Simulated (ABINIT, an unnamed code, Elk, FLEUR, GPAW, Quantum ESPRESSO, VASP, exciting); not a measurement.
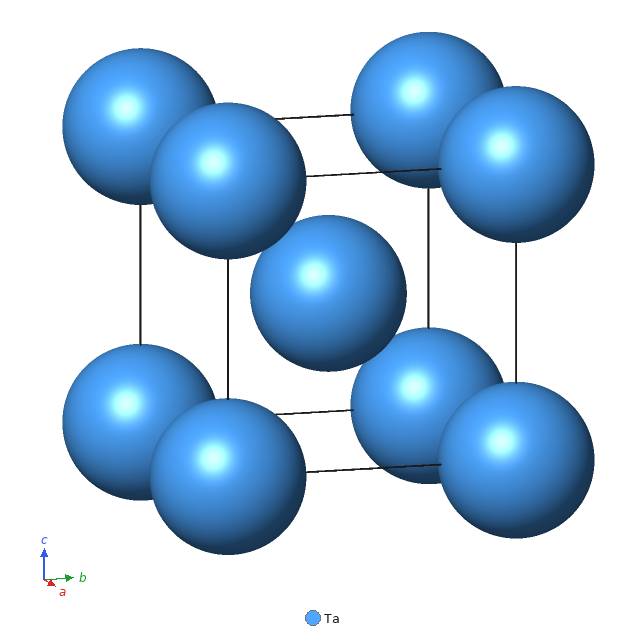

Ta, body-centred cubic (W type), space group Im-3m (No. 229), a = 3.303 Å, b = 3.303 Å, c = 3.303 Å, α = 90.00°, β = 90.00°, γ = 90.00° (18.01 Å³/atom). Crystal structure, spheres-only style, seen slightly off an axis. One conventional unit cell is outlined, and atoms on its boundary appear in each equivalent place. The cell is a structure as deposited in the Crystallography Open Database.

The cell was scaled uniformly, at fixed shape and fractional positions, in eight programs or potential sets. Alike in all runs: functional PBE; k mesh 11 × 11 × 11 on the run's cell of 1 atom; occupations fermi-dirac, width 0.05 eV; no spin polarisation; no spin-orbit coupling.

Energies from GPAW (PAW data 1.2.1):

| volume (Å³/atom) | E − E(lowest point) (meV/atom) |
| --- | --- |
| 16.930 | 67.96 |
| 17.290 | 34.84 |
| 17.650 | 13.20 |
| 18.010 | 1.97 |
| 18.371 | 0.00 |
| 18.731 | 6.39 |
| 19.091 | 20.37 |

Question: What equilibrium volume and bulk modulus do these points give?

Answer: V0 = 18.27 Å³/atom (a0 = 3.318 Å), B0 = 194 GPa and B0′ = 4.3. V0 lies 1.4 % above the volume of the cell as given.

The same fit in all programs:

| program | V0 (Å³/atom) | a0 (Å) | B0 (GPa) | B0′ |
| --- | --- | --- | --- | --- |
| GPAW (PAW data 1.2.1) | 18.27 | 3.318 | 194 | 4.3 |
| ABINIT (JTH PAW PBE v2.0) | 18.26 | 3.317 | 195 | 3.8 |
| exciting (all-electron) | 18.24 | 3.317 | 194 | 4.1 |
| FLEUR (all-electron) | 18.24 | 3.317 | 193 | 4.6 |
| Elk (all-electron) | ? | ? | ? | ? |
| Quantum ESPRESSO (SSSP 1.3 efficiency) | 18.23 | 3.316 | 195 | 4.4 |
| VASP (PBE potentials, release 64 Ta_pv) | 18.26 | 3.318 | 196 | 4.4 |
| unnamed code (unnamed-code PAW soft_1) | 18.25 | 3.317 | 195 | 4.4 |

Question: Estimate the row of Elk (all-electron).

Answer: V0 = 18.24 Å³/atom, a0 = 3.317 Å, B0 = 194 GPa and B0′ = 4.3. The other rows span 18.23 to 18.27 Å³/atom and 193 to 196 GPa.

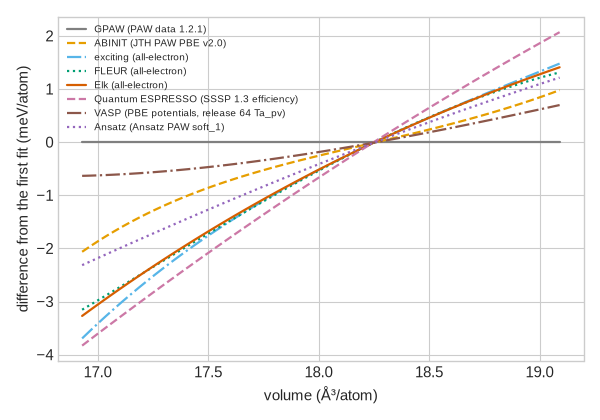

Each fitted curve, counted from its own minimum, less that of GPAW (PAW data 1.2.1). With one functional throughout, the spread comes from potentials, basis sets and numerical settings; B0′ is uncertain by a few tenths over so narrow a range.

Caveat: spin-orbit coupling is left out, which matters for Ta, if less for volumes and forces than for levels.

Wall time: PBE equation of state in the unnamed code, 5.8 s on one thread. Time covers all that its run computed. The hosts were shared with other jobs. The unnamed code was a development build. The version of Quantum ESPRESSO was 7.5.
